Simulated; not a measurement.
System: a (110) slab cut from Ge (Fd-3m), 16 atoms in the cell. Starting structure of the relaxation:

```yaml
crystal:
  lattice:
    - [8.06015, 0.00000, 0.00000]
    - [0.00000, 5.69938, 0.00000]
    - [0.00000, 0.00000, 22.04511]
  atoms:
    - { symbol: Ge, position: [0.25000, 0.00000, 0.36289] }
    - { symbol: Ge, position: [0.75000, 0.00000, 0.36289] }
    - { symbol: Ge, position: [0.50000, 0.25000, 0.36289] }
    - { symbol: Ge, position: [0.00000, 0.25000, 0.36289] }
    - { symbol: Ge, position: [0.50000, 0.50000, 0.45430] }
    - { symbol: Ge, position: [0.00000, 0.50000, 0.45430] }
    - { symbol: Ge, position: [0.75000, 0.75000, 0.45430] }
    - { symbol: Ge, position: [0.25000, 0.75000, 0.45430] }
    - { symbol: Ge, position: [0.75000, 0.00000, 0.54570] }
    - { symbol: Ge, position: [0.25000, 0.00000, 0.54570] }
    - { symbol: Ge, position: [0.00000, 0.25000, 0.54570] }
    - { symbol: Ge, position: [0.50000, 0.25000, 0.54570] }
    - { symbol: Ge, position: [0.00000, 0.50000, 0.63711] }
    - { symbol: Ge, position: [0.50000, 0.50000, 0.63711] }
    - { symbol: Ge, position: [0.25000, 0.75000, 0.63711] }
    - { symbol: Ge, position: [0.75000, 0.75000, 0.63711] }
```

Method: DFT PBE+D3(BJ), scalar-relativistic, plane waves, PAW, no spin polarisation, 3×4×1 k mesh, 420 eV cutoff, Gaussian smearing of 0.1 eV.

What does the potential across the slab give for the work function?

The work function is 4.58 eV on the top face and 4.57 eV on the bottom face. The two vacuum levels nearly agree, so the slab has next to no dipole along its normal. The outermost atoms are 6.1 Å apart, which leaves 15.9 Å of vacuum in a cell 22.0 Å high.

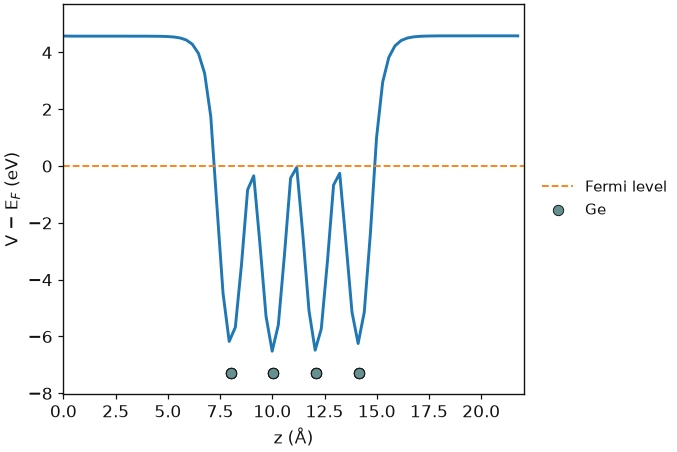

Plane-averaged electrostatic potential energy of an electron across the slab; circles at the bottom mark the heights of the atoms (positions after relaxation).

A run of the PBE+D3(BJ) relaxation behind this (16 atoms in its input) took 69 s (wall time) on 4 threads of Arm Neoverse V1, with a peak memory of 2.7 GiB. The command was `dft run input.yaml --threads 4 --pin off --max-ram 12288MiB --backend cpu --events-out ev --progress --plain --runs-dir out`. The host was shared, and the program was a development build.
